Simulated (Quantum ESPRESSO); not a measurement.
# Energy of Be2C along an even scaling of the cell

System: Be2C (3 atoms in the cell).
Method: Kohn-Sham DFT of a periodic cell, LDA, GBRV 1.5 LDA, no spin polarisation (Quantum ESPRESSO 7.5).

The 7 runs differ only in the geometry, by an even scaling of the cell at fixed fractional positions. The structure derives from an entry of the Crystallography Open Database.

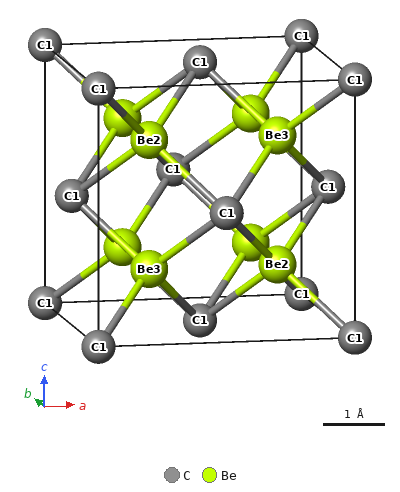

Figure 1. The structure of run 4 (ball-and-stick view of the cell 4 times as large as that of the calculation, set on its symmetry axes, seen slightly off an axis; atoms are numbered from 1 in the order of the input). An atom can appear more than once, as a periodic image.

### Input of run 4
```
&CONTROL
  calculation = 'scf'
  prefix = 'pwscf'
  outdir = './tmp'
  pseudo_dir = './pseudo'
  tstress = .true.
  disk_io = 'nowf'
/
&SYSTEM
  ibrav = 0
  nat = 3
  ntyp = 2
  ecutwfc = 45
  ecutrho = 360
  nbnd = 12
  occupations = 'smearing'
  smearing = 'fd'
  degauss = 0.00367493
/
&ELECTRONS
  conv_thr = 6d-10
  electron_maxstep = 120
  mixing_beta = 0.5
/
ATOMIC_SPECIES
C     12.0110 c_lda_v1.2.uspp.F.UPF
Be     9.0122 be_lda_v1.4.uspp.F.UPF
CELL_PARAMETERS angstrom
   0.0000000000    2.1650000000    2.1650000000
   2.1650000000    0.0000000000    2.1650000000
   2.1650000000    2.1650000000    0.0000000000
ATOMIC_POSITIONS crystal
C      0.0000000000    0.0000000000    0.0000000000
Be     0.7500000000    0.7500000000    0.7500000000
Be     0.2500000000    0.2500000000    0.2500000000
K_POINTS automatic
11 11 11 0 0 0
```

Command:
```bash
OMP_NUM_THREADS=1 mpirun -n 2 pw.x -nk 2 -in pw.in > pw.out
```

Run 2 differs from it as follows:
```diff
-   0.0000000000    2.1650000000    2.1650000000
-   2.1650000000    0.0000000000    2.1650000000
-   2.1650000000    2.1650000000    0.0000000000
+   0.0000000000    2.1357396564    2.1357396564
+   2.1357396564    0.0000000000    2.1357396564
+   2.1357396564    2.1357396564    0.0000000000
```

### Results, with one run withheld

| run | volume per atom (Å³) | free energy per atom, from the lowest run given (meV) | pressure (GPa) | gap on the mesh (eV) |
| --- | --- | --- | --- | --- |
| 1 | 6.359 | 0.00 | 4.34 | 1.31 |
| 2 | 6.495 | ? | ? | ? |
| 3 | 6.630 | 0.10 | −4.64 | 1.29 |
| 4 | 6.765 | 5.52 | −8.54 | 1.28 |
| 5 | 6.901 | 14.07 | −12.09 | 1.27 |
| 6 | 7.036 | 25.50 | −15.33 | 1.25 |
| 7 | 7.171 | 39.56 | −18.29 | 1.24 |

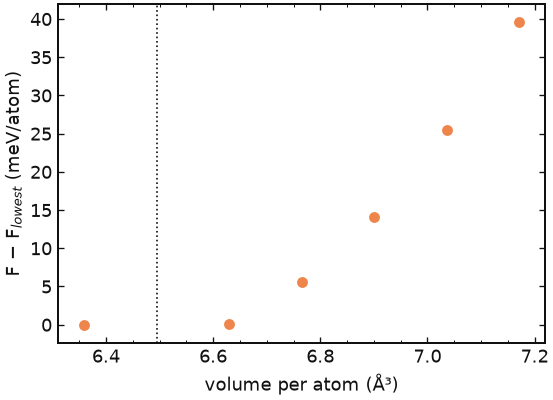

Figure 2. Free energy per atom of the runs given; the dotted line marks run 2.

Fit the runs given and predict run 2.

A cubic polynomial in V^(−2/3) (the Birch–Murnaghan form), fitted to the 6 runs given, misses them by at most 0.03 meV per atom. With x = V^(−2/3) − 0.27857 Å⁻², it reads F = 7.4907 − 2124.1 x + 1.224e+05 x² − 1.5944e+05 x³ (meV per atom). At run 2 it gives −1.83 meV per atom, and the run itself gives −1.85. The slope of the fit gives a pressure −dF/dV of −0.15 GPa there, and the run prints −0.36 GPa. The two needn't agree exactly: the fit is approximate, and the printed stress carries an error of its own. The fit has its minimum at 6.490 Å³ per atom, where V d²F/dV² gives 214 GPa: the bulk modulus at this level, since symmetry fixes the shape and the positions. The gap on the mesh goes, without turning, from 1.31 eV in run 1 to 1.24 eV in run 7; run 2 has 1.30 eV. These are gaps of this functional on this mesh, which can miss the band edges; they aren't the measured gap.

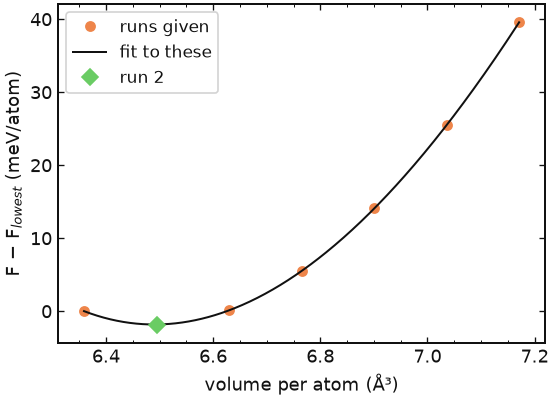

Figure 3. The fit and the withheld run.

### Some lines of the output (run 2)
```
[...]
     unit-cell volume          =     131.4836 (a.u.)^3
     number of k points=    56  Fermi-Dirac smearing, width (Ry)=  0.0037
     total energy              =     -67.51939681 Ry
     total energy              =     -67.58146806 Ry
     total energy              =     -67.58307463 Ry
     total energy              =     -67.58313441 Ry
     total energy              =     -67.58314364 Ry
     total energy              =     -67.58314384 Ry
     total energy              =     -67.58314385 Ry
     the Fermi energy is    10.9543 ev
!    total energy              =     -67.58314385 Ry
     The total energy is F=E-TS. E is the sum of the following terms:
     Computing stress (Cartesian axis) and pressure
          total   stress  (Ry/bohr**3)                   (kbar)     P=       -3.61
```

Time and hardware: 7 timed runs behind this (LDA single point; inputs of 3 atoms) took 3.1 to 3.4 s of wall time each (median 3.3 s), on 2 MPI ranks of Arm Neoverse V2. The hosts were shared, so the times are rough.
